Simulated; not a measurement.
Geometry relaxation of Cd₁₇HgTe₁₈ (charge +1) (part 2 of 4)

Continued. System: Cd₁₇HgTe₁₈ (defect cell, 36 atoms in the cell, total charge +1). Method: DFT PBE, scalar-relativistic, plane waves, PAW, spin-polarised; cutoff 420 eV, 2×2×2 k-mesh, Gaussian smearing of 0.01 eV, collinear spins. The structure derives from a Materials Project entry. It belongs to a series of runs on one base structure; here: Hg on a Cd site (b), charge +1, atoms relaxed at the host's cell.

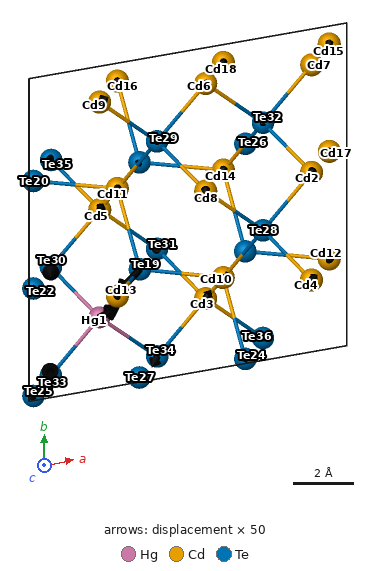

*The starting structure with the displacements as black arrows, magnified 50 times (ball-and-stick view of the cell of the calculation, along the c axis).*

After 3 geometry steps the energy has fallen by 6.3 meV per cell of the calculation. The largest force component goes from 0.14 to 0.0024 eV/Å. Te19 moves most: 0.026 Å. By element the largest moves are Te 0.026 Å, Hg 0.018 Å, Cd 0.008 Å. The cell stays as it was. Among the contacts that change: Hg1–Te19 2.900 → 2.871 Å, Cd10–Te19 2.849 → 2.868 Å, Hg1–Te30 2.894 → 2.877 Å, Cd15–Te33 2.881 → 2.868 Å. (Atoms are counted from 1 in the order of the input.)

```
SCF converged after 2 iterations
Magnetization: 0.0000 μB (323.5000 up, 323.5000 down)
Absolute magnetization: 0.0000 μB (∫|ρ↑−ρ↓|, with the PAW one-centre terms)
Spin contamination: 0.0000 ħ² per cell (⟨S²⟩ above its minimum at these occupations)
Per-site moments (μB) at R_I (Å): [(-3.100571420681014e-8, 1.184438075585409), (-7.215193119516495e-9, 1.1815949520609967), (3.697208305467669e-9, 1.1816457004716152), (-5.014441585982657e-9, 1.181651473499432), (8.977267118707898e-9, 1.18158408981186), (-6.938412296661917e-9, 1.1816188673104389), (-2.6937232510584246e-9, 1.18214369211685), (1.1504759979874736e-9, 1.1818842013636623), (1.7560796530447585e-9, 1.181610317181581), (1.7953321760870087e-8, 1.1822855959991425), (1.1709635107975961e-8, 1.182255495336421), (1.547071818247351e-8, 1.182170785718324), (7.313984876895873e-9, 1.182301910928623), (5.715596006019856e-10, 1.1823439192991851), (-1.6199114618504403e-8, 1.1818038308957137), (5.596028750544135e-10, 1.1819622586854441), (1.0535399809665994e-9, 1.1823634809889674), (3.656700881155852e-10, 1.1822812803976899), (-4.637141924129005e-8, 1.1832329219529942), (-1.8820591510389273e-8, 1.1815949520609967), (1.679465509512742e-9, 1.1816457004716152), (-2.0606424993826714e-9, 1.181651473499432), (-7.46406231271869e-9, 1.18158408981186), (-1.162062429876187e-8, 1.1816188673104389), (-7.431457356382633e-9, 1.1818038308957137), (-1.5601402374486998e-8, 1.1818842013636623), (-2.72718788565827e-9, 1.181610317181581), (-3.406926199386835e-9, 1.1821371933856837), (6.054570143025657e-10, 1.1821557135165635), (-2.2709119621850435e-9, 1.182701200106722), (3.990903346426746e-9, 1.1821798489285462), (6.235351150662786e-9, 1.1826136613854568), (8.639756105063166e-8, 1.183095080295477), (2.389404502524398e-8, 1.1828313921996085), (1.7260247443464678e-8, 1.1825331202055465), (2.094988308002959e-8, 1.1825791721651973)]
Free energy (F): -279800.858562 eV
Harris-Foulkes:  -279800.858562 eV  (|F-HF|=1.76e-8)
Internal energy: -279800.858562 eV  (E = F + TS)
E sigma→0 (E₀):  -279800.858562 eV
Fermi energy:    6.475014 eV
--- Per-component energies (eV) ---
  E_band       = -14690.110365
  E_kinetic    = 12408.521383
  E_local      = -99647.193200  (includes V_loc(G=0)·N_el)
  E_nonlocal   = -4943.888026
  E_hartree    = 49922.363387
  E_xc         = -5442.172015
  E_vxc        = -5877.534909  (∫ρ·V_xc dr)
  E_paw        = -163288.120366  (= ΣΔE_a)
  E_vpaw       = -16474.740038  (= ΣTr[D̂ρ^β])
  E_aug_tail   = -0.002052  (compensation charges beyond the density's cutoff)
  E_ewald      = -68810.367674
  E_smearing   = -0.000000  (= −TS)
  E_closure    = -0.000000  (closes the sum)
  E_deformation_potential = 11.878683  (in the stress; not in F)
  Σ components = -279800.858562   (vs F -279800.858562, Δ=0.00e0)
--- Forces (eV/Å), atoms counted from 1 ---
  atom   1  Hg     0.00123123     0.00102167     0.00156537
  atom   2  Cd     0.00005208     0.00026296     0.00007830
  atom   3  Cd     0.00035998     0.00047271     0.00001509
  atom   4  Cd    -0.00056664    -0.00015212     0.00035762
  atom   5  Cd     0.00023911     0.00058640    -0.00034885
  atom   6  Cd     0.00011157    -0.00005409     0.00012582
  atom   7  Cd    -0.00010510     0.00006500    -0.00114355
  atom   8  Cd    -0.00080739    -0.00018563    -0.00008567
  atom   9  Cd    -0.00059922    -0.00025717    -0.00017047
  atom  10  Cd     0.00160492    -0.00123627    -0.00021419
  atom  11  Cd    -0.00025363     0.00189553    -0.00016352
  atom  12  Cd    -0.00031898    -0.00038718    -0.00189520
  atom  13  Cd    -0.00129537    -0.00096900    -0.00001149
  atom  14  Cd    -0.00023557     0.00015467     0.00013554
  atom  15  Cd    -0.00068825    -0.00008650     0.00055736
  atom  16  Cd     0.00031624    -0.00027314    -0.00095047
  atom  17  Cd     0.00010797    -0.00023275    -0.00038184
  atom  18  Cd    -0.00033304     0.00047144     0.00008109
  atom  19  Te     0.00056457    -0.00022016     0.00244017
  atom  20  Te     0.00006487     0.00047071    -0.00015936
  atom  21  Te     0.00019686    -0.00086760     0.00055509
  atom  22  Te    -0.00050711    -0.00065908     0.00032417
  atom  23  Te    -0.00050279     0.00044742     0.00009050
  atom  24  Te     0.00065441    -0.00003155    -0.00053529
  atom  25  Te    -0.00062199    -0.00006847    -0.00063807
  atom  26  Te     0.00057761    -0.00005649    -0.00049883
  atom  27  Te    -0.00103837    -0.00003549    -0.00016868
  atom  28  Te    -0.00093410     0.00076508     0.00039130
  atom  29  Te     0.00026999    -0.00084674     0.00004360
  atom  30  Te     0.00160615     0.00160410    -0.00132088
  atom  31  Te     0.00035569    -0.00004878    -0.00029004
  atom  32  Te    -0.00029996    -0.00034139     0.00087365
  atom  33  Te    -0.00006799    -0.00172385     0.00060704
  atom  34  Te     0.00098727     0.00023029    -0.00026160
  atom  35  Te    -0.00016910     0.00007718     0.00035388
  atom  36  Te     0.00004261     0.00021070     0.00064190
  max |Σ_I F_I| component: 2.43e-6 eV/Å
--- Charged-cell corrections in eV (Makov–Payne, q = +1.000 e, ε = [11.855, 11.855, 12.447]) ---
  F (periodic)     = -279800.858562  (uncorrected; the corrections below are reported, never added to it)
  E_corr1          = +0.155857  (monopole, q²α_M/2ε̄L, of the cell on which ε is isotropic)
  F Makov-Payne    = -279800.702705  (F + E_corr1; no measured alignment; for a localised charge, not one spread in a band: unchecked)
  no potential alignment in this run, which stands beside a crystal: run the host's input off dft write-host-input, and read the two finished runs by dft place-levels (neither reads a slab, a wire or a sheet, whose cell leaves a vacuum)
--- Band table (eV; the first three rows and the last of 8) ---
  k-point 0 ↑: bands = ["-107.6345", "-95.3703", "-95.3700", "-95.3699", "-95.3699", "-95.3698", "-95.3697", "-95.3672", "-95.3671", "-95.3669", ... 179 levels left out ..., "-1.4123", "-1.4123", "-1.4037", "-1.4037", "-1.3997", "-1.3997", "-1.3970", "-1.3957", "-1.3894", "-1.3894", "-1.3850", "-1.3850", "-1.3813", "-1.3786", "-1.3713", "-1.3713", "-1.3705", "-1.3659", "-1.3659", "-1.3609", "-1.3603", "-1.3577", "-1.3577", "-1.3485", "-1.3484", "-1.2979", "-1.2919", "-1.2918", "-1.2876",
      "-1.2841", "-1.2841", "-1.2797", "-1.2748", "-1.2748", "-1.2726", "-1.2700", "-1.2699", "-1.2674", "-1.2673", "-1.2627", "-1.2616", "-1.2603", "-1.2603", "-1.2553", "-1.2553", "-1.2533", "-1.2505", "-1.2505", "-1.2453", "-1.2453", "-1.2449", "-1.2401", "-1.2401", "-1.2384", "-1.2384", "-1.2373", "-1.2280", "-1.2279", "-1.2263", "-1.1986", "-1.1984", "-1.1843", "-1.1340", "-1.1049", "-1.1049", "-1.0765", "-1.0178", "-1.0099", "-1.0099",
      "-0.8936", "-0.8935", "-0.8843", "-0.8228", "-0.8214", "-0.8179", "-0.8178", "0.3831", "0.3836", "0.3891", "0.4327", "0.4328", "2.2615", "2.7221", "2.7223", "2.7473", "2.7711", "2.7806", "2.7808", "2.9136", "2.9792", "2.9794", "2.9891", "3.1815", "3.2273", "3.2274", "3.6625", "3.7244", "3.7247", "4.0639", "4.0640", "4.1927", "4.2104", "4.2104", "4.8559", "4.8560", "5.0057", "5.0060", "5.0196", "5.1699",
      "5.1813", "5.1814", "5.2237", "5.2310", "5.2310", "5.2398", "5.3914", "5.4597", "5.4747", "5.4748", "5.5341", "5.5342", "5.5540", "5.6945", "5.7144", "5.7145", "5.8176", "5.8177", "5.8512", "6.0113", "6.0114", "6.0611", "6.0903", "6.0905", "6.5161", "6.5163", "8.1077", "8.3095", "8.6989", "8.9903", "8.9906", "9.0091", "9.0169", "9.0171", "9.2223", "9.3048", "9.3051", "9.3061", "9.3260", "9.3263",
      "9.9384", "10.0276", "10.0395", "10.0398", "10.6291", "10.6293", "10.6975", "10.6978", "10.6980", "10.9170", "10.9690", "10.9694", "11.0548", "11.0594", "11.0603", "11.2254", "11.3460", "11.3467", "11.5113", "11.5257", "11.5260", "11.8910", "11.9091", "11.9093", "12.1038", "12.1041", "12.2485", "12.2505", "12.2515", "12.2527", "12.7129", "12.7263", "12.7264", "12.8561", "12.8570", "12.9297", "12.9439", "12.9441", "13.1063", "13.1341",
      "13.1350", "13.1962", "13.2294", "13.2404", "13.2407", "13.3423", "13.3585", "13.3588", "13.4200", "13.4202", "13.4498"]
  k-point 1 ↑: bands = ["-107.6345", "-95.3703", "-95.3700", "-95.3699", "-95.3699", "-95.3698", "-95.3697", "-95.3672", "-95.3671", "-95.3669", ... 179 levels left out ..., "-1.4129", "-1.4096", "-1.4079", "-1.4033", "-1.3996", "-1.3994", "-1.3968", "-1.3933", "-1.3928", "-1.3908", "-1.3884", "-1.3832", "-1.3821", "-1.3814", "-1.3779", "-1.3776", "-1.3744", "-1.3696", "-1.3695", "-1.3590", "-1.3565", "-1.3534", "-1.3486", "-1.3464", "-1.3442", "-1.3165", "-1.2949", "-1.2912", "-1.2908",
      "-1.2873", "-1.2813", "-1.2786", "-1.2762", "-1.2749", "-1.2721", "-1.2715", "-1.2711", "-1.2693", "-1.2686", "-1.2678", "-1.2664", "-1.2608", "-1.2600", "-1.2551", "-1.2535", "-1.2503", "-1.2500", "-1.2498", "-1.2487", "-1.2462", "-1.2454", "-1.2436", "-1.2428", "-1.2413", "-1.2410", "-1.2378", "-1.2350", "-1.2333", "-1.2326", "-1.2268", "-1.2086", "-1.2020", "-1.1692", "-1.0729", "-1.0594", "-1.0254", "-0.9733", "-0.9647", "-0.9362",
      "-0.9218", "-0.9195", "-0.8950", "-0.8841", "-0.8521", "-0.8118", "-0.7979", "0.3835", "0.3850", "0.3912", "0.4324", "0.4325", "2.2110", "2.5594", "2.6867", "2.6892", "2.6894", "2.6960", "2.7972", "2.8350", "2.8818", "2.9219", "2.9363", "3.1840", "3.2218", "3.5397", "3.8241", "3.8813", "4.1617", "4.2663", "4.2700", "4.6056", "4.6146", "4.6196", "4.6443", "4.6530", "4.7399", "4.7425", "4.9418", "5.0181",
      "5.0256", "5.0863", "5.1365", "5.1381", "5.1776", "5.2979", "5.3090", "5.3925", "5.4413", "5.4553", "5.4922", "5.4947", "5.5615", "5.6259", "5.6448", "5.6487", "5.7562", "5.7635", "5.7883", "5.8129", "5.9041", "5.9604", "5.9815", "6.1149", "6.3541", "6.4335", "8.3695", "8.7196", "8.9382", "9.1411", "9.1914", "9.1922", "9.2048", "9.2335", "9.2493", "9.2923", "9.5140", "9.5860", "9.6703", "9.7099",
      "9.8744", "9.9039", "10.0101", "10.0334", "10.6488", "10.6555", "10.8174", "10.8814", "10.9291", "10.9895", "10.9967", "10.9984", "11.0093", "11.0769", "11.1532", "11.1955", "11.1966", "11.2471", "11.2493", "11.5776", "11.5898", "11.7515", "11.7517", "11.8246", "11.8250", "11.9775", "12.0062", "12.0240", "12.0288", "12.0403", "12.0448", "12.0497", "12.0556", "12.2313", "12.2628", "12.3563", "12.4994", "12.6997", "12.7553", "12.7677",
      "12.9432", "13.0576", "13.0578", "13.0670", "13.0705", "13.2679", "13.4196", "13.4206", "13.5336", "13.5406", "13.5587"]
  k-point 2 ↑: bands = ["-107.6345", "-95.3703", "-95.3700", "-95.3699", "-95.3699", "-95.3698", "-95.3697", "-95.3672", "-95.3671", "-95.3669", ... 179 levels left out ..., "-1.4129", "-1.4096", "-1.4079", "-1.4033", "-1.3996", "-1.3994", "-1.3968", "-1.3932", "-1.3929", "-1.3908", "-1.3883", "-1.3833", "-1.3821", "-1.3814", "-1.3778", "-1.3776", "-1.3744", "-1.3696", "-1.3695", "-1.3590", "-1.3566", "-1.3534", "-1.3486", "-1.3463", "-1.3442", "-1.3165", "-1.2950", "-1.2911", "-1.2908",
      "-1.2873", "-1.2814", "-1.2786", "-1.2762", "-1.2748", "-1.2721", "-1.2715", "-1.2712", "-1.2692", "-1.2687", "-1.2678", "-1.2664", "-1.2608", "-1.2599", "-1.2551", "-1.2534", "-1.2504", "-1.2501", "-1.2499", "-1.2487", "-1.2462", "-1.2455", "-1.2437", "-1.2428", "-1.2413", "-1.2410", "-1.2378", "-1.2350", "-1.2333", "-1.2325", "-1.2268", "-1.2087", "-1.2019", "-1.1692", "-1.0728", "-1.0596", "-1.0253", "-0.9734", "-0.9647", "-0.9361",
      "-0.9218", "-0.9195", "-0.8951", "-0.8841", "-0.8521", "-0.8118", "-0.7978", "0.3830", "0.3853", "0.3913", "0.4324", "0.4325", "2.2111", "2.5595", "2.6865", "2.6891", "2.6896", "2.6960", "2.7973", "2.8350", "2.8816", "2.9218", "2.9361", "3.1842", "3.2220", "3.5398", "3.8241", "3.8811", "4.1616", "4.2662", "4.2698", "4.6059", "4.6146", "4.6197", "4.6441", "4.6529", "4.7397", "4.7424", "4.9423", "5.0180",
      "5.0256", "5.0863", "5.1365", "5.1385", "5.1773", "5.2980", "5.3091", "5.3928", "5.4414", "5.4550", "5.4921", "5.4950", "5.5614", "5.6260", "5.6447", "5.6487", "5.7565", "5.7635", "5.7883", "5.8131", "5.9039", "5.9604", "5.9815", "6.1148", "6.3541", "6.4333", "8.3692", "8.7199", "8.9383", "9.1410", "9.1910", "9.1922", "9.2044", "9.2333", "9.2495", "9.2924", "9.5138", "9.5863", "9.6702", "9.7101",
      "9.8747", "9.9040", "10.0100", "10.0334", "10.6491", "10.6554", "10.8174", "10.8814", "10.9298", "10.9905", "10.9971", "10.9982", "11.0086", "11.0762", "11.1534", "11.1950", "11.1965", "11.2465", "11.2486", "11.5781", "11.5895", "11.7516", "11.7519", "11.8251", "11.8253", "11.9776", "12.0063", "12.0238", "12.0279", "12.0398", "12.0448", "12.0495", "12.0560", "12.2320", "12.2629", "12.3564", "12.4994", "12.6994", "12.7550", "12.7677",
      "12.9431", "13.0579", "13.0585", "13.0671", "13.0711", "13.2691", "13.4195", "13.4211", "13.5340", "13.5408", "13.5592"]
```

The PBE relaxation behind this (36 atoms in its input) took 6.7 min of wall time on 4 threads of Intel Xeon 6975P-C (Granite Rapids), with a peak memory of 8.9 GiB. The command was `dft run input.yaml --threads 4 --pin off --max-ram 10240MiB --backend cpu --events-out ev --progress --plain --runs-dir out`. The machine was shared, so the time is rough. The program was a development build.
